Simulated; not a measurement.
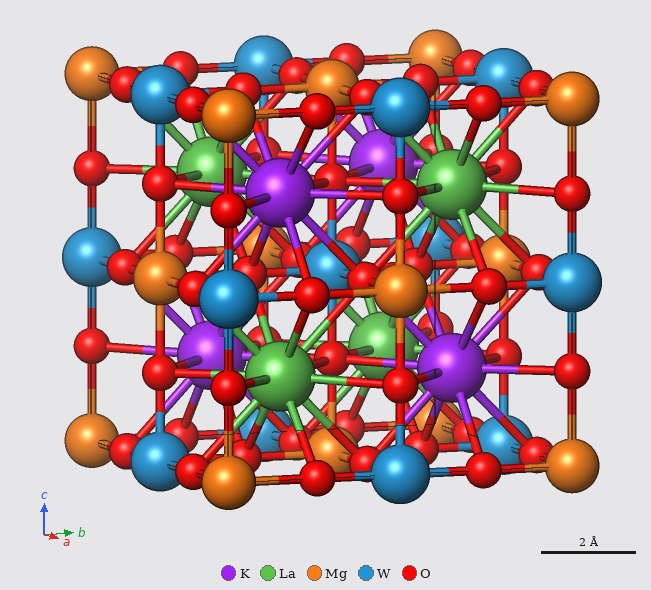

This ball-and-stick model is shown slightly off an axis. Lines trace the edges of the conventional unit cell.

KLaMgWO$_{6}$, space group F-43m (No. 216), a = 7.895 Å, b = 7.895 Å, c = 7.895 Å, α = 90.00°, β = 90.00°, γ = 90.00°. Provenance: a structure listed in the Materials Project. Earlier steps of the study, as a rule a relaxation of our own, may have changed the cell and positions, so they can lie some per cent off the listed ones. It went into a calculation with the program.

This one geometry was computed with an electronic-structure code (DFT, plane waves, PAW) at five levels of theory: PBE0, HSE06, r2SCAN, PBE with spin-orbit coupling and PBE. It was relaxed beforehand with r2SCAN.

Which level gives the highest pressure at this volume, and what does that say about its equilibrium volume?

Answer. Highest: PBE with spin-orbit coupling (4.4 GPa) and PBE (4.6 GPa), which points to the largest equilibrium volume. Lowest, with the smallest volume: PBE0 (-1.4 GPa) and HSE06 (-1.4 GPa). Levels within 0.5 GPa of each other can't be told apart.

How does the band gap change with the level of theory?

Answer. PBE with spin-orbit coupling: a gap of 2.66 eV, indirect; PBE: a gap of 2.68 eV, indirect; r2SCAN: a gap of 3.08 eV, indirect; HSE06: a gap of 4.18 eV, indirect; PBE0: a gap of 4.94 eV, indirect.

Collect the results in a table.

Answer.
| level | cutoff (eV) | k-mesh of the run's cell | gap (eV) | pressure (GPa) |
| --- | --- | --- | --- | --- |
| PBE0 | 420 | 4×4×4 | 4.94 | -1.4 |
| HSE06 | 420 | 4×4×4 | 4.18 | -1.4 |
| r2SCAN | 500 | 6×6×6 | 3.08 | 0.0 |
| PBE with spin-orbit coupling | 420 | 6×6×6 | 2.66 | 4.4 |
| PBE | 420 | 6×6×6 | 2.68 | 4.6 |

Gaps are taken on the k-mesh, the band path or extra points of each run.

Run times: 5 timed runs behind this (inputs of 10 atoms) took 4.1 to 53 s of wall time each (median 17 s), on 8 threads of Arm Neoverse V2. Among them: PBE band structure, 4.1 s; r2SCAN single point, 4.2 s; PBE0 single point, 52 s; HSE06 single point, 53 s. Launch command: `dft run input.yaml --threads 8 --pin off --max-ram 11059MiB --backend cpu --events-out ev --progress --plain --runs-dir out`. The times give a sense of scale, and aren't a controlled comparison. The hosts were shared, and the program was a development build.
